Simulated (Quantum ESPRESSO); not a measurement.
Electronic-structure run, with input and output: SnSe (part 2 of 2)

The same run, continued: SnSe (Fm-3m, 2 atoms in the cell); Kohn-Sham DFT of a periodic cell, LDA, spin-orbit coupling, PseudoDojo 0.4 FR PBE standard, no spin polarisation (Quantum ESPRESSO 7.5); cutoff 1170.09 eV, 8×8×8 k-mesh, fermi-dirac of 0.05 eV. The structure derives from an entry of the Crystallography Open Database.

Geometry of the input (Å; fractional positions):
```
0.0000  3.0100  3.0100
3.0100  0.0000  3.0100
3.0100  3.0100  0.0000
Sn 0.0000  0.0000  0.0000
Se 0.5000  0.5000  0.5000
```

## The program's output, continued
```
   -38.4780 -38.4780 -38.4780 -38.4780 -37.5884 -37.5884 -37.5883 -37.5883
   -37.5873 -37.5873 -12.8877 -12.8877 -12.8823 -12.8823 -11.8656 -11.8656
   -11.8542 -11.8542 -11.8521 -11.8521  -4.0655  -4.0655   1.3851   1.3851
     6.9951   6.9951   7.2635   7.2635   8.6571   8.6571  10.0753  10.0753
    10.5447  10.5447  10.8514  10.8514  16.2663  16.2663  17.8792  17.8792
    17.8964  17.8964  20.4830  20.4830

          k =-0.3536-0.3536 0.3536 (  4940 PWs)   bands (ev):

   -38.4780 -38.4780 -38.4780 -38.4780 -37.5884 -37.5884 -37.5883 -37.5883
   -37.5873 -37.5873 -12.8878 -12.8878 -12.8816 -12.8816 -11.8667 -11.8667
   -11.8533 -11.8533 -11.8508 -11.8508  -3.8955  -3.8955   1.0126   1.0126
     7.0630   7.0630   7.3174   7.3174   8.9883   8.9883   9.6139   9.6139
    10.1726  10.1726  10.5269  10.5269  17.2930  17.2930  19.2297  19.2297
    19.5151  19.5151  19.5432  19.5432

          k = 0.1768 0.0000 0.0000 (  4945 PWs)   bands (ev):

   -38.4781 -38.4781 -38.4781 -38.4781 -37.5884 -37.5884 -37.5884 -37.5884
   -37.5874 -37.5874 -12.8866 -12.8866 -12.8864 -12.8864 -11.8606 -11.8606
   -11.8596 -11.8596 -11.8570 -11.8570  -4.6671  -4.6671   3.2789   3.2789
     6.5157   6.5157   6.8336   6.8336   7.9262   7.9262  11.2845  11.2845
    13.0501  13.0501  13.4834  13.4834  14.1699  14.1699  16.0296  16.0296
    16.1281  16.1281  17.6227  17.6227

          k = 0.2652 0.0884-0.0884 (  4935 PWs)   bands (ev):

   -38.4781 -38.4781 -38.4780 -38.4780 -37.5884 -37.5884 -37.5884 -37.5884
   -37.5873 -37.5873 -12.8869 -12.8869 -12.8850 -12.8850 -11.8625 -11.8625
   -11.8587 -11.8587 -11.8542 -11.8542  -4.4376  -4.4376   2.5853   2.5853
     6.4179   6.4179   6.7171   6.7171   8.3165   8.3165  10.4163  10.4163
    12.4805  12.4805  12.8690  12.8690  14.2031  14.2031  16.7856  16.7856
    17.0705  17.0705  18.8544  18.8548

          k = 0.3536 0.1768-0.1768 (  4943 PWs)   bands (ev):

   -38.4780 -38.4780 -38.4780 -38.4780 -37.5884 -37.5884 -37.5884 -37.5884
   -37.5873 -37.5873 -12.8873 -12.8873 -12.8832 -12.8832 -11.8649 -11.8649
   -11.8566 -11.8566 -11.8515 -11.8515  -4.1036  -4.1036   1.7314   1.7314
     6.4515   6.4515   6.6840   6.6840   8.1524   8.1524  10.2847  10.2847
    11.6772  11.6772  12.0444  12.0444  14.9307  14.9307  17.8240  17.8240
    18.4899  18.4899  20.4292  20.4292

          k =-0.2652-0.4419 0.4419 (  4963 PWs)   bands (ev):

   -38.4780 -38.4780 -38.4780 -38.4780 -37.5884 -37.5884 -37.5883 -37.5883
   -37.5873 -37.5873 -12.8875 -12.8875 -12.8821 -12.8821 -11.8662 -11.8662
   -11.8548 -11.8548 -11.8504 -11.8504  -3.8603  -3.8603   1.1990   1.1990
     6.2959   6.2959   6.8023   6.8023   8.2413   8.2413  10.0934  10.0934
    10.9806  10.9806  11.8427  11.8427  16.3012  16.3012  18.4724  18.4724
    19.5759  19.5759  19.7362  19.7362

          k =-0.1768-0.3536 0.3536 (  4960 PWs)   bands (ev):

   -38.4780 -38.4780 -38.4780 -38.4780 -37.5884 -37.5884 -37.5883 -37.5883
   -37.5873 -37.5873 -12.8874 -12.8874 -12.8823 -12.8823 -11.8657 -11.8657
   -11.8550 -11.8550 -11.8510 -11.8510  -3.9170  -3.9170   1.2984   1.2984
     6.0451   6.0451   7.1227   7.1227   8.7477   8.7477   9.6925   9.6925
    10.5840  10.5840  12.2063  12.2063  16.4862  16.4862  17.7442  17.7442
    18.6921  18.6921  20.0921  20.0921

          k =-0.0884-0.2652 0.2652 (  4953 PWs)   bands (ev):

   -38.4780 -38.4780 -38.4780 -38.4780 -37.5884 -37.5884 -37.5884 -37.5884
   -37.5873 -37.5873 -12.8872 -12.8872 -12.8836 -12.8836 -11.8637 -11.8637
   -11.8569 -11.8569 -11.8529 -11.8529  -4.2193  -4.2193   1.9470   1.9470
     6.0426   6.0426   7.3208   7.3208   8.8362   8.8362   9.9352   9.9352
    10.7615  10.7615  12.7029  12.7029  15.5528  15.5528  16.3169  16.3169
    18.3019  18.3019  19.4211  19.4211

          k = 0.0000-0.1768 0.1768 (  4920 PWs)   bands (ev):

   -38.4781 -38.4781 -38.4780 -38.4780 -37.5884 -37.5884 -37.5884 -37.5884
   -37.5874 -37.5874 -12.8870 -12.8870 -12.8853 -12.8853 -11.8616 -11.8616
   -11.8587 -11.8587 -11.8557 -11.8557  -4.5341  -4.5341   2.7642   2.7642
     6.3688   6.3688   7.2377   7.2377   8.1127   8.1127  11.0789  11.0789
    11.6102  11.6102  13.0431  13.0431  15.1447  15.1447  15.5150  15.5150
    16.7186  16.7186  18.0888  18.0888

          k = 0.3536 0.0000 0.0000 (  4953 PWs)   bands (ev):

   -38.4780 -38.4780 -38.4780 -38.4780 -37.5884 -37.5884 -37.5884 -37.5884
   -37.5873 -37.5873 -12.8865 -12.8865 -12.8852 -12.8852 -11.8641 -11.8641
   -11.8597 -11.8597 -11.8513 -11.8513  -4.2824  -4.2824   2.5755   2.5755
     5.9956   5.9956   6.2827   6.2827   7.3965   7.3965  11.1545  11.1545
    13.0871  13.0871  13.2661  13.2661  13.7392  13.7392  18.2239  18.2239
    18.2517  18.2517  18.3830  18.3830

          k = 0.4419 0.0884-0.0884 (  4965 PWs)   bands (ev):

   -38.4780 -38.4780 -38.4780 -38.4780 -37.5884 -37.5884 -37.5884 -37.5884
   -37.5873 -37.5873 -12.8868 -12.8868 -12.8841 -12.8841 -11.8662 -11.8662
   -11.8591 -11.8591 -11.8485 -11.8485  -4.0110  -4.0110   2.1795   2.1795
     5.7394   5.7394   6.0262   6.0262   6.6585   6.6585  11.9600  11.9600
    12.7943  12.7943  13.1750  13.1750  13.8379  13.8379  19.1153  19.1153
    19.1820  19.1820  19.9956  19.9959

          k =-0.1768-0.5303 0.5303 (  4967 PWs)   bands (ev):

   -38.4780 -38.4780 -38.4780 -38.4780 -37.5884 -37.5884 -37.5884 -37.5884
   -37.5873 -37.5873 -12.8870 -12.8870 -12.8832 -12.8832 -11.8669 -11.8669
   -11.8578 -11.8578 -11.8480 -11.8480  -3.7689  -3.7689   1.7204   1.7204
     5.1014   5.1014   6.1219   6.1219   6.9306   6.9306  11.7200  11.7200
    12.3602  12.3602  13.3398  13.3398  14.5286  14.5286  19.0068  19.0068
    19.9506  19.9506  20.6367  20.6367

          k =-0.0884-0.4419 0.4419 (  4958 PWs)   bands (ev):

   -38.4780 -38.4780 -38.4780 -38.4780 -37.5884 -37.5884 -37.5883 -37.5883
   -37.5873 -37.5873 -12.8869 -12.8869 -12.8829 -12.8829 -11.8660 -11.8660
   -11.8568 -11.8568 -11.8494 -11.8494  -3.7345  -3.7345   1.5349   1.5349
     4.8175   4.8175   6.5250   6.5250   7.5710   7.5710  11.0358  11.0358
    11.5361  11.5361  13.5679  13.5679  16.1434  16.1434  17.5717  17.5717
    18.1534  18.1534  20.9401  20.9402

          k = 0.0000-0.3536 0.3536 (  4948 PWs)   bands (ev):

   -38.4780 -38.4780 -38.4780 -38.4780 -37.5884 -37.5884 -37.5884 -37.5884
   -37.5873 -37.5873 -12.8869 -12.8869 -12.8832 -12.8832 -11.8644 -11.8644
   -11.8570 -11.8570 -11.8511 -11.8511  -3.9378  -3.9378   1.6610   1.6610
     5.1481   5.1481   7.0517   7.0517   8.4591   8.4591  10.1898  10.1898
    10.8567  10.8567  13.3250  13.3250  16.5764  16.5764  16.8961  16.8961
    18.3485  18.3485  19.5352  19.5353

          k = 0.5303-0.0000 0.0000 (  4937 PWs)   bands (ev):

   -38.4780 -38.4780 -38.4780 -38.4780 -37.5884 -37.5884 -37.5884 -37.5884
   -37.5873 -37.5873 -12.8872 -12.8872 -12.8839 -12.8839 -11.8691 -11.8691
   -11.8597 -11.8597 -11.8453 -11.8453  -3.8316  -3.8316   2.4760   2.4760
     5.0864   5.0864   5.5338   5.5338   5.8076   5.8076  12.4000  12.4000
    13.5130  13.5130  13.8083  13.8083  14.3077  14.3077  19.1274  19.1274
    20.1551  20.1551  21.0310  21.0310

          k =-0.0884-0.6187 0.6187 (  4952 PWs)   bands (ev):

   -38.4780 -38.4780 -38.4780 -38.4780 -37.5884 -37.5884 -37.5884 -37.5884
   -37.5873 -37.5873 -12.8874 -12.8874 -12.8835 -12.8835 -11.8700 -11.8700
   -11.8593 -11.8593 -11.8445 -11.8445  -3.6670  -3.6670   2.4503   2.4503
     4.1603   4.1603   5.6086   5.6086   5.9723   5.9723  12.4790  12.4790
    13.5420  13.5420  13.9877  13.9877  14.5484  14.5484  20.2429  20.2429
    20.3440  20.3440  20.8852  20.8852

          k = 0.0000-0.5303 0.5303 (  4944 PWs)   bands (ev):

   -38.4780 -38.4780 -38.4780 -38.4780 -37.5884 -37.5884 -37.5884 -37.5884
   -37.5873 -37.5873 -12.8869 -12.8869 -12.8833 -12.8833 -11.8682 -11.8682
   -11.8583 -11.8583 -11.8465 -11.8465  -3.6259  -3.6259   2.0345   2.0345
     4.0612   4.0612   5.9479   5.9479   6.6286   6.6286  12.2105  12.2105
    12.7312  12.7312  14.3079  14.3079  14.4549  14.4549  18.9609  18.9609
    19.1971  19.1971  21.4657  21.4657

          k =-0.7071 0.0000 0.0000 (  4960 PWs)   bands (ev):

   -38.4780 -38.4780 -38.4780 -38.4780 -37.5884 -37.5884 -37.5884 -37.5884
   -37.5873 -37.5873 -12.8878 -12.8878 -12.8833 -12.8833 -11.8716 -11.8716
   -11.8597 -11.8597 -11.8428 -11.8428  -3.6213  -3.6213   2.9899   2.9899
     3.6527   3.6527   5.3569   5.3569   5.6277   5.6277  12.1682  12.1682
    14.0604  14.0604  14.6302  14.6302  14.9619  14.9619  19.7543  19.7543
    20.6950  20.6950  21.8904  21.9111

          k = 0.3536 0.1768 0.0000 (  4954 PWs)   bands (ev):

   -38.4780 -38.4780 -38.4780 -38.4780 -37.5884 -37.5884 -37.5884 -37.5884
   -37.5873 -37.5873 -12.8869 -12.8869 -12.8841 -12.8841 -11.8639 -11.8639
   -11.8585 -11.8585 -11.8515 -11.8515  -4.1833  -4.1833   2.1421   2.1421
     5.7936   5.7936   6.7397   6.7397   7.9449   7.9449  10.6658  10.6658
    11.8716  11.8716  13.0302  13.0302  14.5507  14.5507  17.6259  17.6259
    18.5839  18.5839  18.8277  18.8277

          k =-0.2652-0.4419 0.6187 (  4961 PWs)   bands (ev):

   -38.4780 -38.4780 -38.4780 -38.4780 -37.5884 -37.5884 -37.5884 -37.5884
   -37.5873 -37.5873 -12.8870 -12.8870 -12.8831 -12.8831 -11.8655 -11.8655
   -11.8571 -11.8571 -11.8499 -11.8499  -3.8890  -3.8890   1.6530   1.6530
     5.4285   5.4285   6.2678   6.2678   8.0842   8.0842  10.4154  10.4154
    11.9092  11.9092  13.0808  13.0808  15.2494  15.2494  18.3537  18.3537
    18.8515  18.8515  20.2854  20.2854

          k =-0.1768-0.3536 0.5303 (  4974 PWs)   bands (ev):

   -38.4780 -38.4780 -38.4780 -38.4780 -37.5884 -37.5884 -37.5883 -37.5883
   -37.5873 -37.5873 -12.8870 -12.8870 -12.8827 -12.8827 -11.8662 -11.8662
   -11.8561 -11.8561 -11.8496 -11.8496  -3.7509  -3.7509   1.4299   1.4299
     5.3921   5.3921   5.9291   5.9291   8.2951   8.2951  10.0734  10.0734
    12.1708  12.1708  13.0405  13.0405  16.3269  16.3269  16.8648  16.8648
    19.9641  19.9641  20.1481  20.1481

          k =-0.1768-0.5303 0.7071 (  4973 PWs)   bands (ev):

   -38.4780 -38.4780 -38.4780 -38.4780 -37.5884 -37.5884 -37.5884 -37.5884
   -37.5873 -37.5873 -12.8869 -12.8869 -12.8836 -12.8836 -11.8678 -11.8678
   -11.8587 -11.8587 -11.8469 -11.8469  -3.7864  -3.7864   2.0938   2.0938
     5.0544   5.0544   5.3105   5.3105   6.9108   6.9108  12.0344  12.0344
    12.8912  12.8912  13.4742  13.4742  14.5891  14.5891  19.2880  19.2880
    19.8080  19.8080  20.4868  20.4868

          k =-0.0884-0.4419 0.6187 (  4966 PWs)   bands (ev):

   -38.4780 -38.4780 -38.4780 -38.4780 -37.5884 -37.5884 -37.5884 -37.5884
   -37.5873 -37.5873 -12.8868 -12.8868 -12.8834 -12.8834 -11.8678 -11.8678
   -11.8575 -11.8575 -11.8475 -11.8475  -3.6461  -3.6461   1.9476   1.9476
     4.4662   4.4662   5.1522   5.1522   7.6471   7.6471  11.1099  11.1099
    13.2233  13.2233  13.9435  13.9435  15.1531  15.1531  17.5394  17.5394
    20.8367  20.8367  21.0034  21.0034

          k = 0.0000-0.3536 0.5303 (  4965 PWs)   bands (ev):

   -38.4780 -38.4780 -38.4780 -38.4780 -37.5884 -37.5884 -37.5884 -37.5884
   -37.5873 -37.5873 -12.8867 -12.8867 -12.8833 -12.8833 -11.8666 -11.8666
   -11.8569 -11.8569 -11.8490 -11.8490  -3.6922  -3.6922   1.7580   1.7580
     4.6151   4.6151   5.5218   5.5218   8.2322   8.2322  10.3476  10.3476
    12.8540  12.8540  13.7000  13.7000  16.3051  16.3051  16.5204  16.5204
    19.6101  19.6101  20.4780  20.4780

          k =-0.7071 0.1768-0.0000 (  4962 PWs)   bands (ev):

   -38.4780 -38.4780 -38.4780 -38.4780 -37.5884 -37.5884 -37.5884 -37.5884
   -37.5873 -37.5873 -12.8872 -12.8872 -12.8834 -12.8834 -11.8699 -11.8699
   -11.8588 -11.8588 -11.8449 -11.8449  -3.6080  -3.6080   2.4756   2.4756
     3.8580   3.8580   5.1179   5.1179   6.6791   6.6791  12.5119  12.5119
    12.7897  12.7897  14.6236  14.6236  14.8074  14.8074  18.9326  18.9326
    20.2795  20.2795  21.9801  21.9801

          k =-0.7071 0.3536 0.0000 (  4988 PWs)   bands (ev):

   -38.4780 -38.4780 -38.4780 -38.4780 -37.5884 -37.5884 -37.5884 -37.5884
   -37.5873 -37.5873 -12.8866 -12.8866 -12.8835 -12.8835 -11.8683 -11.8683
   -11.8568 -11.8568 -11.8479 -11.8479  -3.5944  -3.5944   2.1257   2.1257
     4.4072   4.4072   4.4303   4.4303   8.2859   8.2859  10.5290  10.5290
    13.8057  13.8057  13.8660  13.8660  16.2008  16.2008  16.4129  16.4129
    20.4838  20.4838  22.0707  22.0708

     the Fermi energy is     9.2880 ev

!    total energy              =    -398.78986535 Ry
     estimated scf accuracy    <          6.7E-12 Ry
     smearing contrib. (-TS)   =      -0.00000311 Ry
     internal energy E=F+TS    =    -398.78986224 Ry

     The total energy is F=E-TS. E is the sum of the following terms:
     one-electron contribution =    -189.78683205 Ry
     hartree contribution      =     107.11707361 Ry
     xc contribution           =     -91.03888529 Ry
     ewald contribution        =    -225.08121851 Ry

     convergence has been achieved in   9 iterations

     Forces acting on atoms (cartesian axes, Ry/au):

     atom    1 type  1   force =    -0.00000000    0.00000000   -0.00000000
     atom    2 type  2   force =     0.00000000    0.00000000   -0.00000000

     Total force =     0.000000     Total SCF correction =     0.000000

     Computing stress (Cartesian axis) and pressure

          total   stress  (Ry/bohr**3)                   (kbar)     P=      -34.01
  -0.00023119   0.00000000   0.00000000          -34.01        0.00        0.00
   0.00000000  -0.00023119   0.00000000            0.00      -34.01        0.00
   0.00000000   0.00000000  -0.00023119            0.00        0.00      -34.01

=------------------------------------------------------------------------------=
   JOB DONE.
=------------------------------------------------------------------------------=
```

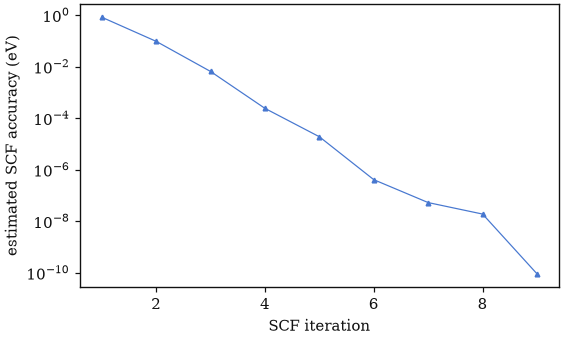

Convergence of the self-consistent field: estimated SCF accuracy against the iteration. The field takes 9 iterations in all.

## Key numbers

```csv
quantity,value
outcome,converged
space group (tolerance 0.01 Å),Fm-3m (225)
electrons treated,30
free energy,−5425.8125 eV
Fermi energy,9.288 eV
gap on the k-point mesh,0.63 eV
gap on the band path,0.26 eV
pressure,−3.40 GPa
largest force (length of the vector),under 0.001 eV/Å
wall time,6.2 min
peak memory,0.46 GiB
```

## Remarks

Further notes kept with the run: potentials made for another functional. Notes on the run: eigenvalues not converged. Points of doubt noted for this run: potentials made for another functional.

Hardware: one thread of AMD EPYC 7B13 (Zen 3). The host was shared with other jobs.
